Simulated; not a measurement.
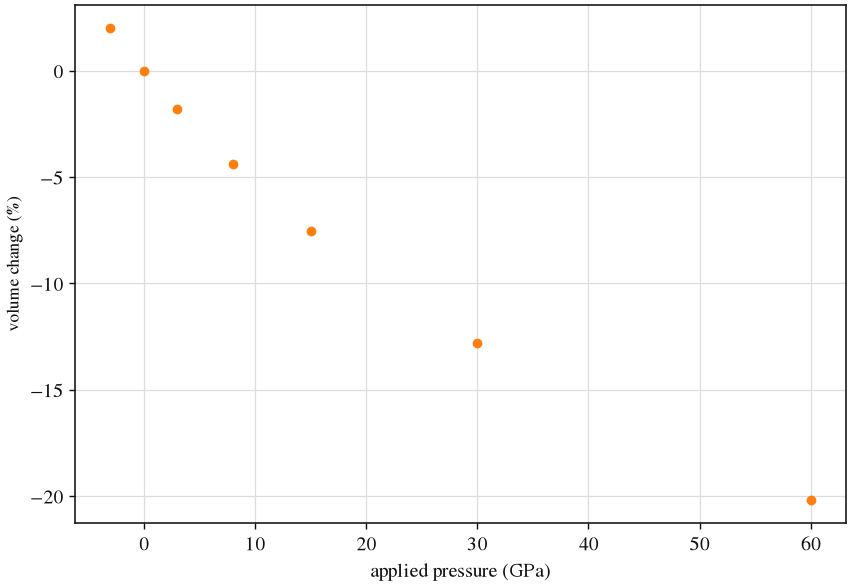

The picture above shows the volume change against applied pressure.

How it was computed, with an electronic-structure code: volume, enthalpy and cell of a crystal along a series of hydrostatic pressures at zero temperature, keeping its symmetry; changes are against the given cell; the k mesh follows the cell and the gap; plane waves with PAW datasets, Γ-centred k mesh; energies extrapolated to zero smearing. Level: PBEsol, no spin polarisation.

For which of these solids was it computed?
A. Pb₂O, Pn-3m (No. 224), 26.0 Å³/atom
B. Sb₂Ru, Pnnm (No. 58), 21.0 Å³/atom
C. AgB₂, P6/mmm (No. 191), 10.3 Å³/atom

C, AgB₂: volume change from −20.17 % to 2.00 %. The others give: Pb₂O, volume change from −35.00 % to 6.33 %; Sb₂Ru, volume change from −27.63 % to 0.77 %.

For Pb₂O, limits of the calculation: far from the equilibrium volume.

For Sb₂Ru, limits of the calculation: the gap is small or closes, and spin-orbit coupling could change it; far from the equilibrium volume.

Cost: 22 timed runs behind this (inputs of 3 to 6 atoms) took 21 s to 5.6 min of wall time each (median 54 s), on one thread of Arm Neoverse V1 or Arm Neoverse V2. The hosts were shared, and the program was a development build.
